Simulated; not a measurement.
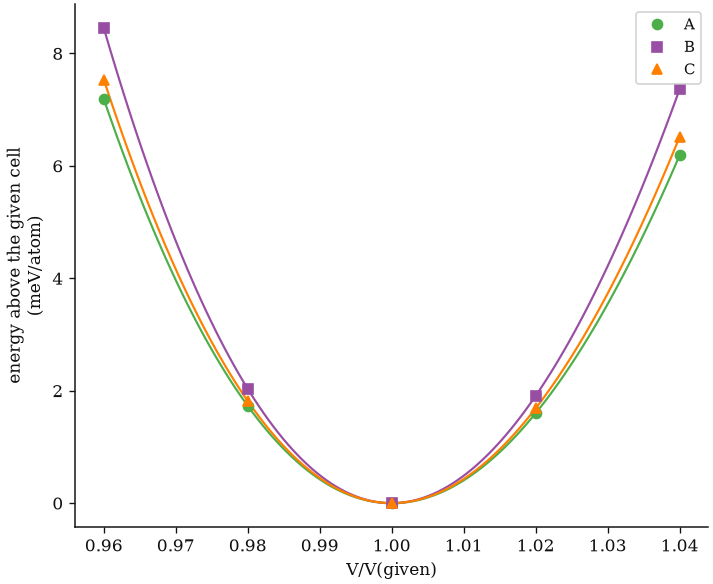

The plot gives the computed energy above the given cell against V/V(given), with one curve for each compound, for AlAs, ZnS and ZnSe (all in space group F-43m (No. 216)). The labels are replaced by letters.

Computed with an electronic-structure code: plane-wave density functional theory, PAW datasets, Gaussian smearing 0.05 eV: equation of state, the given cell scaled in volume with shape and atoms relaxed at each volume (as far as symmetry leaves them free); third-order Birch-Murnaghan fit. Level: PBE, no spin polarisation.

```csv
setting,value
PAW set,soft_2
wave cutoff,420 eV
```

> Which letter stands for which compound?

A: ZnSe; B: AlAs; C: ZnS.

Run times: 15 of the runs behind this (PBE single point; inputs of 2 atoms) took 1 to 18 s of wall time each (median 1.8 s), on 2 to 4 threads of Arm Neoverse V2. The hosts were shared, and the program was a development build.
